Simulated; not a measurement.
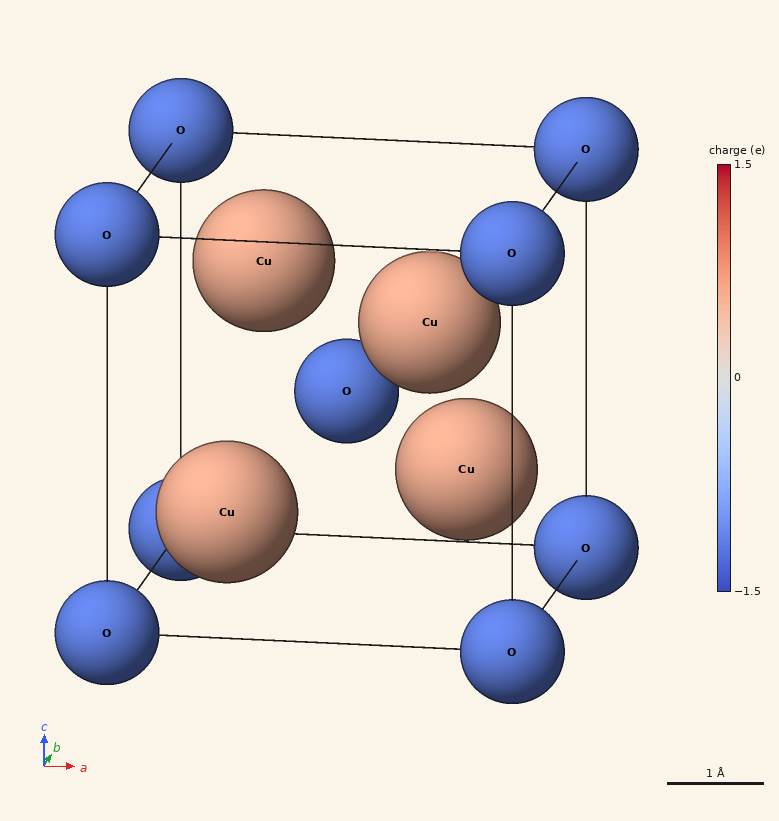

A spheres-only rendering, viewed slightly off an axis. The wireframe shows the simulation cell. The atoms of this Cu2O cell are coloured by their Bader charge.

Method used: DFT PBE, scalar-relativistic, plane waves, PAW. It ran with plane waves up to 420 eV, an 8×8×8 mesh of k-points, Gaussian smearing of 0.02 eV, no spin polarisation.

**Which atoms are positive and which negative?**

Most positive: Cu; most negative: O. Charges: about Cu +0.5 e; O -1.1 e.

The cell started as a structure as deposited in the Crystallography Open Database. Earlier steps of the study, as a rule a relaxation of our own, may have changed the cell and positions, so they can lie some per cent off the listed ones. The program was used for an electronic-structure calculation on it.

Run time: a run of the PBE single point behind this (6 atoms in its input) took 78 s of wall time on one thread of Arm Neoverse V1. The host was shared, so the time is rough. The program was a development build.
